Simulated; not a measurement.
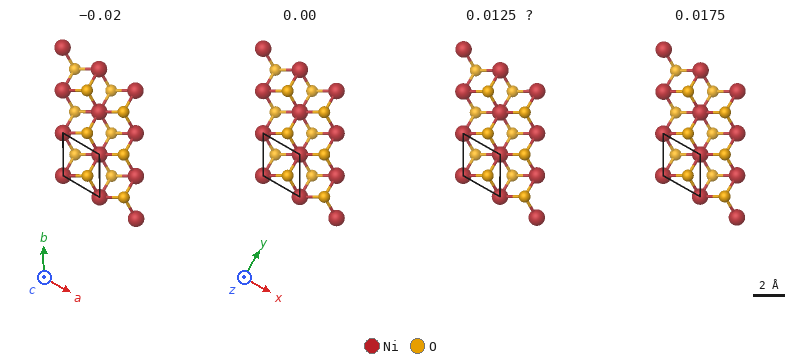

Energy scan for a crystal of NiO$_{2}$ (P-3m1), in which the cell is strained in shear in the xy plane, with the atoms kept at their fractional coordinates. x, y and z are the Cartesian axes of the input. The picture is a ball-and-stick view of the cell of the calculation, repeated 2 × 3 × 1 with one cell outlined, seen along the c axis.

All numbers below come from DFT PBEsol, scalar-relativistic, plane waves, PAW. (plane-wave cutoff 420 eV; k-point mesh 12 × 12 × 6; occupations gaussian; smearing width 0.05 eV; no spin polarisation). Energies (free energies at the smearing named) are counted from the relaxed crystal.

```csv
engineering shear strain,ΔE (meV/atom)
−0.0200,1.85
−0.0100,0.46
0.0000,0.00
0.0025,0.02
0.0050,0.10
0.0075,0.25
0.0125,?
0.0150,1.03
0.0175,1.42
```

### Fill in the missing row.

A straight line between the two neighbours gives 0.77 meV/atom. A cubic through the four nearest rows (0.0050, 0.0075, 0.0150, 0.0175) gives, with Lagrange weights, (−0.2000)(0.10) + (0.5000)(0.25) + (1.0000)(1.03) + (−0.3000)(1.42) = 0.71 meV/atom. The calculation gives 0.71 meV/atom, so the cubic is right to the digits shown and the straight line 0.06 meV/atom too high, as the curve bends upwards here.

The whole profile:

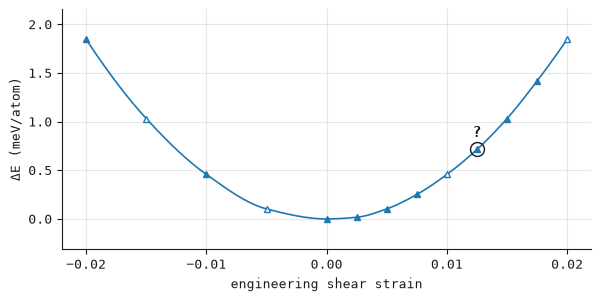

Timing: 9 of the runs behind this (PBEsol single point; inputs of 3 atoms) needed 3 to 8.2 s of wall time each (median 7.1 s), on one thread of Intel Xeon 6975P-C (Granite Rapids). Launch command: `dft run input.yaml --threads 1 --pin off --max-ram 2560MiB --backend cpu --events-out ev --progress --plain --runs-dir out`. The hosts were shared, and the program was a development build.
